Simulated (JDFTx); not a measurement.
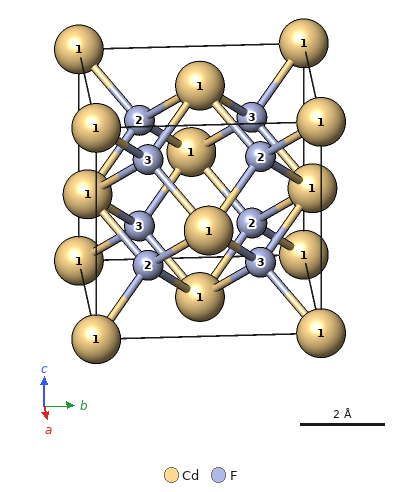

**Figure 1.** The structure (ball-and-stick view of the cell 4 times as large as that of the calculation, set on its symmetry axes, seen at an oblique angle; atoms are numbered from 1 in the order of the input). An atom can appear more than once, as a periodic image. Near neighbours in the periodic cell (some may lie outside the picture): Cd has 8 F at 2.33 Å; F has 4 Cd at 2.33 Å.

CdF$_{2}$: band-structure run

- system: CdF$_{2}$ (Fm-3m, 3 atoms in the cell)
- method: Kohn-Sham DFT of a periodic cell, LDA, PseudoDojo-SR-LDA-0.4.1-standard, no spin polarisation (JDFTx 1.7.0 (patched build))

The structure derives from an entry of the Crystallography Open Database.

The program's output:
```
*************** JDFTx 1.7.0 (patched build) ***************

Input parsed successfully to the following command list (including defaults):
[... the input with its defaults ...]

---------- Initializing the Grid ----------
R =
[            0      5.09092      5.09092  ]
[      5.09092            0      5.09092  ]
[      5.09092      5.09092            0  ]
unit cell volume = 263.888
G =
[  -0.617097   0.617097   0.617097  ]
[   0.617097  -0.617097   0.617097  ]
[   0.617097   0.617097  -0.617097  ]
Minimum fftbox size, Smin = [  68  68  68  ]
Chosen fftbox size, S = [  70  70  70  ]

---------- Initializing tighter grid for wavefunction operations ----------
R =
[            0      5.09092      5.09092  ]
[      5.09092            0      5.09092  ]
[      5.09092      5.09092            0  ]
unit cell volume = 263.888
G =
[  -0.617097   0.617097   0.617097  ]
[   0.617097  -0.617097   0.617097  ]
[   0.617097   0.617097  -0.617097  ]
Minimum fftbox size, Smin = [  48  48  48  ]
Chosen fftbox size, S = [  48  48  48  ]

---------- Exchange Correlation functional ----------
Initalized Slater LDA exchange.
Initalized Perdew-Wang LDA correlation.

---------- Setting up pseudopotentials ----------
Width of ionic core gaussian charges (only for fluid interactions / plotting) set to 0

Reading pseudopotential file 'pseudo/Cd.upf':
  'Cd' pseudopotential, 'SLA  PW   NOGX NOGC' functional
  Generated using ONCVPSP code by D. R. Hamann
  20 valence electrons, 4 orbitals, 6 projectors, 1001 radial grid points, with lMax = 2
    4S    l: 0   occupation:  2.0   eigenvalue: -3.889722
    4P    l: 1   occupation:  6.0   eigenvalue: -2.461797
    4D    l: 2   occupation: 10.0   eigenvalue: -0.437264
    5S    l: 0   occupation:  2.0   eigenvalue: -0.218845
  Core radius for overlap checks: 1.32 bohrs.

Reading pseudopotential file 'pseudo/F.upf':
  'F' pseudopotential, 'SLA  PW   NOGX NOGC' functional
  Generated using ONCVPSP code by D. R. Hamann
  7 valence electrons, 2 orbitals, 5 projectors, 824 radial grid points, with lMax = 2
    2S    l: 0   occupation:  2.0   eigenvalue: -1.089583
    2P    l: 1   occupation:  5.0   eigenvalue: -0.415093
  Core radius for overlap checks: 1.56 bohrs.

Initialized 2 species with 3 total atoms.

Folded 50 k-points by 1x1x1 to 50 k-points.

---------- Setting up k-points, bands, fillings ----------
No reducable k-points.
Computing the number of bands and number of electrons
Calculating initial fillings.
nElectrons:  34.000000   nBands: 24   nStates: 50

----- Setting up reduced wavefunction bases (one per k-point) -----
average nbasis = 4589.280 , ideal nbasis = 4590.591

---------- Setting up ewald sum ----------
Optimum gaussian width for ewald sums = 2.161118 bohr.
Real space sum over 1331 unit cells with max indices [  5  5  5  ]
Reciprocal space sum over 3375 terms with max indices [  7  7  7  ]

---------- Allocating electronic variables ----------
Reading n from file 'run.n' ... done
Initializing wave functions:  linear combination of atomic orbitals
Note: number of bands (24) exceeds available atomic orbitals (18)

----------- Band structure minimization -------------
Minimization will be done independently for each quantum number.

---- Minimization of quantum number:     0  [ +0.0000000 +0.0000000 +0.0000000 ]  0.040000000 ----
BandDavidson: Iter:   0  Eband: -0.097474395522997
BandDavidson: Iter:   1  Eband: -0.139662911202030  dEband: -4.218852e-02
BandDavidson: Iter:   2  Eband: -0.149426579540627  dEband: -9.763668e-03
BandDavidson: Iter:   3  Eband: -0.151355084050466  dEband: -1.928505e-03
[... 658 lines of inner loops ...]
BandDavidson: Iter:  10  Eband: -0.155190297994132  dEband: -1.185025e-06
BandDavidson: Iter:  11  Eband: -0.155191001525854  dEband: -7.035317e-07
BandDavidson: Converged (dEband<1.000000e-06)
	FillingsUpdate:  mu: +0.280521481  nElectrons: 34.000000

Dumping 'bands.eigStats' ...
	eMin: -3.382078 at state 0 ( [ +0.000000 +0.000000 +0.000000 ] spin 0 )
	HOMO: +0.224087 at state 33 ( [ +0.500000 +0.250000 -0.250000 ] spin 0 )
	mu  : +0.280521
	LUMO: +0.327754 at state 0 ( [ +0.000000 +0.000000 +0.000000 ] spin 0 )
	eMax: +1.020845 at state 14 ( [ +0.281250 +0.281250 -0.437500 ] spin 0 )
	HOMO-LUMO gap: +0.103667
	Optical gap  : +0.120959 at state 0 ( [ +0.000000 +0.000000 +0.000000 ] spin 0 )
Done!
```

The run was set up as follows.

Input:
```
include CdF2.lattice
coords-type Lattice
include CdF2.ionpos

ion-species pseudo/Cd.upf
ion-species pseudo/F.upf
elec-cutoff 51 408
elec-ex-corr lda-PW
elec-smearing Fermi 0.0018374661
elec-n-bands 24
electronic-minimize nIterations 30 energyDiffThreshold 1e-06
davidson-band-ratio 1.3
forces-output-coords Cartesian
include path.kpoints
symmetries none
fix-electron-density run.$VAR

dump-name bands.$VAR
dump End Ecomponents EigStats BandEigs Kpoints Forces
```

File CdF2.lattice:
```
lattice \
    0.0000000000     5.0909221797     5.0909221797 \
    5.0909221797     0.0000000000     5.0909221797 \
    5.0909221797     5.0909221797     0.0000000000
```

File CdF2.ionpos:
```
ion Cd     0.0000000000     0.0000000000     0.0000000000 1
ion F      0.7500000000     0.7500000000     0.7500000000 1
ion F      0.2500000000     0.2500000000     0.2500000000 1
```

File path.kpoints:
```
kpoint +0.0000000000 +0.0000000000 +0.0000000000 0.020000000000
kpoint +0.0714285714 +0.0000000000 +0.0714285714 0.020000000000
kpoint +0.1428571429 +0.0000000000 +0.1428571429 0.020000000000
kpoint +0.2142857143 +0.0000000000 +0.2142857143 0.020000000000
kpoint +0.2857142857 +0.0000000000 +0.2857142857 0.020000000000
kpoint +0.3571428571 +0.0000000000 +0.3571428571 0.020000000000
kpoint +0.4285714286 +0.0000000000 +0.4285714286 0.020000000000
kpoint +0.5000000000 +0.0000000000 +0.5000000000 0.020000000000
kpoint +0.5000000000 +0.0833333333 +0.5833333333 0.020000000000
kpoint +0.5000000000 +0.1666666667 +0.6666666667 0.020000000000
kpoint +0.5000000000 +0.2500000000 +0.7500000000 0.020000000000
kpoint +0.4375000000 +0.3125000000 +0.7500000000 0.020000000000
kpoint +0.3750000000 +0.3750000000 +0.7500000000 0.020000000000
kpoint +0.3281250000 +0.3281250000 +0.6562500000 0.020000000000
kpoint +0.2812500000 +0.2812500000 +0.5625000000 0.020000000000
kpoint +0.2343750000 +0.2343750000 +0.4687500000 0.020000000000
kpoint +0.1875000000 +0.1875000000 +0.3750000000 0.020000000000
kpoint +0.1406250000 +0.1406250000 +0.2812500000 0.020000000000
kpoint +0.0937500000 +0.0937500000 +0.1875000000 0.020000000000
kpoint +0.0468750000 +0.0468750000 +0.0937500000 0.020000000000
kpoint +0.0000000000 +0.0000000000 +0.0000000000 0.020000000000
kpoint +0.0833333333 +0.0833333333 +0.0833333333 0.020000000000
kpoint +0.1666666667 +0.1666666667 +0.1666666667 0.020000000000
kpoint +0.2500000000 +0.2500000000 +0.2500000000 0.020000000000
kpoint +0.3333333333 +0.3333333333 +0.3333333333 0.020000000000
kpoint +0.4166666667 +0.4166666667 +0.4166666667 0.020000000000
kpoint +0.5000000000 +0.5000000000 +0.5000000000 0.020000000000
kpoint +0.5250000000 +0.4500000000 +0.5250000000 0.020000000000
kpoint +0.5500000000 +0.4000000000 +0.5500000000 0.020000000000
kpoint +0.5750000000 +0.3500000000 +0.5750000000 0.020000000000
kpoint +0.6000000000 +0.3000000000 +0.6000000000 0.020000000000
kpoint +0.6250000000 +0.2500000000 +0.6250000000 0.020000000000
kpoint +0.5625000000 +0.2500000000 +0.6875000000 0.020000000000
kpoint +0.5000000000 +0.2500000000 +0.7500000000 0.020000000000
kpoint +0.5000000000 +0.2916666667 +0.7083333333 0.020000000000
kpoint +0.5000000000 +0.3333333333 +0.6666666667 0.020000000000
kpoint +0.5000000000 +0.3750000000 +0.6250000000 0.020000000000
kpoint +0.5000000000 +0.4166666667 +0.5833333333 0.020000000000
kpoint +0.5000000000 +0.4583333333 +0.5416666667 0.020000000000
kpoint +0.5000000000 +0.5000000000 +0.5000000000 0.020000000000
kpoint +0.4791666667 +0.4791666667 +0.5416666667 0.020000000000
kpoint +0.4583333333 +0.4583333333 +0.5833333333 0.020000000000
kpoint +0.4375000000 +0.4375000000 +0.6250000000 0.020000000000
kpoint +0.4166666667 +0.4166666667 +0.6666666667 0.020000000000
kpoint +0.3958333333 +0.3958333333 +0.7083333333 0.020000000000
kpoint +0.3750000000 +0.3750000000 +0.7500000000 0.020000000000
kpoint +0.6250000000 +0.2500000000 +0.6250000000 0.020000000000
kpoint +0.5833333333 +0.1666666667 +0.5833333333 0.020000000000
kpoint +0.5416666667 +0.0833333333 +0.5416666667 0.020000000000
kpoint +0.5000000000 +0.0000000000 +0.5000000000 0.020000000000
```

Run as:
```bash
jdftx -c 1 -i bands.in -o bands.out
```

Summary:

- outcome: converged
- space group (tolerance 0.01 Å): Fm-3m (225)
- electrons treated: 34
- gap on the band path: 2.82 eV
- hardware: 1 thread of Arm Neoverse V1, 24 GiB of memory available, shared host
- wall time: 68 s
- peak memory: 0.16 GiB
